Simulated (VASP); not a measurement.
**A series of single points on PbTe**

System: PbTe (Fm-3m, 2 atoms in the cell).
Method: Kohn-Sham DFT of a periodic cell, PBE, VASP PAW PBE potentials, recommended, no spin polarisation (VASP 6.6.1).

The 7 runs differ only in the geometry, by an even scaling of the cell at fixed fractional positions. The structure derives from an entry of the Crystallography Open Database.

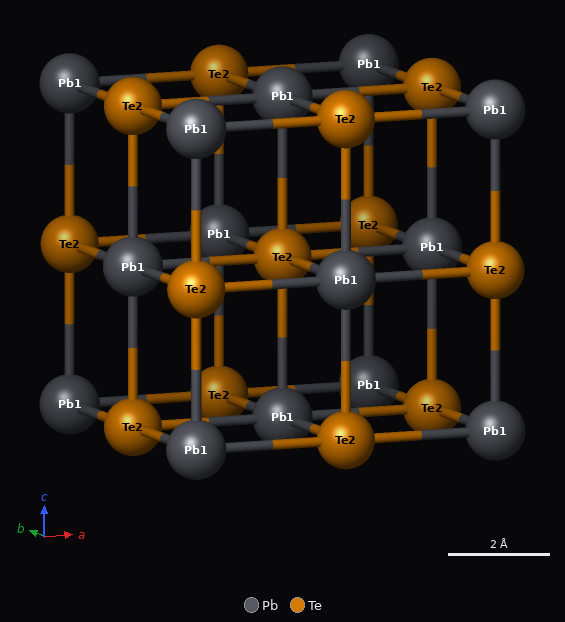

Figure 1. The structure of run 4 (ball-and-stick view of the cell 4 times as large as that of the calculation, set on its symmetry axes, seen slightly off an axis; atoms are numbered from 1 in the order of the input).

## INCAR of run 4
```
PREC = Accurate ; ENCUT = 520
EDIFF = 1E-7 ; ISMEAR = -1
SIGMA = 0.05 ; LREAL = False
LASPH = True ; NELM = 80
ALGO = Normal ; ISIF = 2
LWAVE = False ; LCHARG = False
GGA = PE ; NBANDS = 17
```

## KPOINTS of run 4
```
Automatic mesh
0
Gamma
  7 7 7
```

## POSCAR of run 4
```
TePb
1.0
    0.0000000000      3.2310000000      3.2310000000
    3.2310000000      0.0000000000      3.2310000000
    3.2310000000      3.2310000000      0.0000000000
Pb Te
1 1
Direct
    0.0000000000      0.0000000000      0.0000000000
    0.5000000000      0.5000000000      0.5000000000
```

Command:
```bash
cat potpaw_PBE.64/Pb_d/POTCAR potpaw_PBE.64/Te/POTCAR > POTCAR
mpirun -np 1 vasp_std > vasp.out
```

Run 5 has the same physical settings and fractional positions; its lattice vectors (Å) are:
```
   0.000000    3.252398    3.252398
   3.252398    0.000000    3.252398
   3.252398    3.252398    0.000000
```

## Results, with one run withheld

```csv
run,volume per atom (Å³),"free energy per atom, from the lowest run given (meV)",pressure (GPa),gap on the mesh (eV)
1,31.706,57.21,5.45,0.91
2,32.380,36.76,4.20,0.95
3,33.055,21.31,3.08,0.98
4,33.730,10.33,2.07,1.01
5,34.404,?,?,?
6,35.079,0.05,0.35,1.07
7,35.753,0.00,−0.38,1.09
```

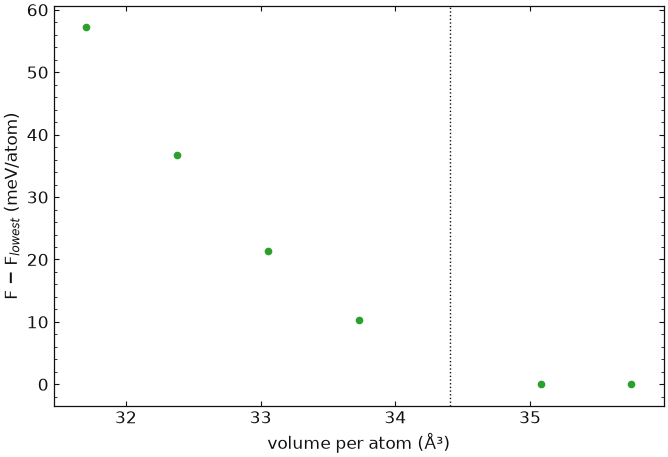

Figure 2. Free energy per atom of the runs given; the dotted line marks run 5.

Estimate the energy of run 5 from the others.

A cubic polynomial in V^(−2/3) (the Birch–Murnaghan form), fitted to the 6 runs given, misses them by at most 0.01 meV per atom. With x = V^(−2/3) − 0.09610 Å⁻², it reads F = 12.587 + 7666.1 x + 1.1458e+06 x² + 3.194e+06 x³ (meV per atom). At run 5 it gives 3.38 meV per atom, and the run itself gives 3.38. The slope of the fit gives a pressure −dF/dV of 1.20 GPa there, and the run prints 1.17 GPa. The fit has its minimum at 35.427 Å³ per atom, where V d²F/dV² gives 38.5 GPa: the bulk modulus at this level, since symmetry fixes the shape and the positions. The gap on the mesh goes, without turning, from 0.91 eV in run 1 to 1.09 eV in run 7; run 5 has 1.04 eV. These are gaps of this functional on this mesh, which can miss the band edges; they aren't the measured gap.

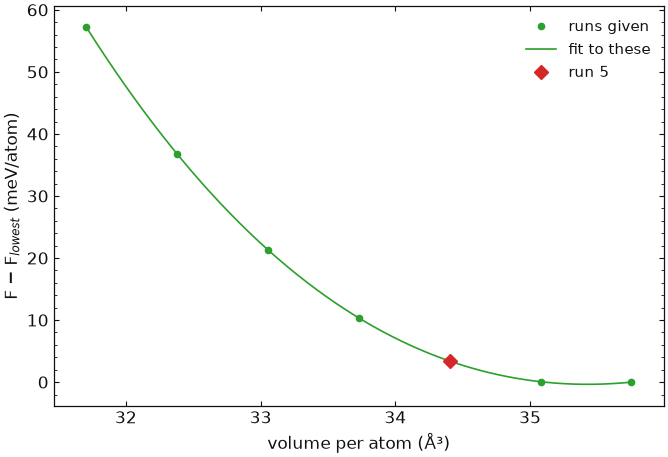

Figure 3. The fit and the withheld run.

## OSZICAR and lines of OUTCAR (run 5)
```
N       E                     dE             d eps       ncg     rms          rms(c)
DAV:   1     0.153639090254E+03    0.15364E+03   -0.91384E+03   680   0.112E+03
DAV:   2     0.310040841408E+01   -0.15054E+03   -0.14620E+03   699   0.297E+02
DAV:   3    -0.734637898946E+01   -0.10447E+02   -0.10384E+02   897   0.849E+01
DAV:   4    -0.763390425791E+01   -0.28753E+00   -0.28736E+00   854   0.159E+01
DAV:   5    -0.764582841678E+01   -0.11924E-01   -0.11924E-01   994   0.299E+00    0.318E+00
DAV:   6    -0.751782335598E+01    0.12801E+00   -0.28595E-01   996   0.363E+00    0.197E+00
DAV:   7    -0.751453622190E+01    0.32871E-02   -0.85639E-02   812   0.140E+00    0.905E-01
DAV:   8    -0.751659537816E+01   -0.20592E-02   -0.99201E-03   814   0.995E-01    0.148E-01
DAV:   9    -0.751646512534E+01    0.13025E-03   -0.15056E-03  1027   0.395E-01    0.666E-02
DAV:  10    -0.751649051063E+01   -0.25385E-04   -0.17782E-04   814   0.102E-01    0.212E-02
DAV:  11    -0.751649664459E+01   -0.61340E-05   -0.45881E-05   891   0.525E-02    0.176E-02
DAV:  12    -0.751649666888E+01   -0.24287E-07   -0.24954E-06   796   0.111E-02    0.135E-02
DAV:  13    -0.751649588042E+01    0.78847E-06   -0.82548E-07   853   0.684E-03    0.442E-03
DAV:  14    -0.751649593735E+01   -0.56933E-07   -0.51352E-07   835   0.538E-03
   1 F= -.75164959E+01 E0= -.75164949E+01  d E =-.198921E-05
[... from OUTCAR:]
  free energy    TOTEN  =        -7.51649594 eV
  energy without entropy =       -7.51649395  energy(sigma->0) =       -7.51649494
 E-fermi :   5.7968     XC(G=0):  -9.2117     alpha+bet :-10.6077
  free  energy   TOTEN  =        -7.5164959373 eV
  energy  without entropy=       -7.5164939481  energy(sigma->0) =       -7.51649494
```

Notes: Spin–orbit coupling is left out, which matters for Pb.

Wall time of the runs with 2 atoms in the input: PBE single point, 14 s; PBE equation of state (6 runs), 16 to 22 s each. They ran on one MPI rank of AMD EPYC 9R45 (Zen 5). Each time covers all that its run computed. The hosts were shared, so the times are rough.
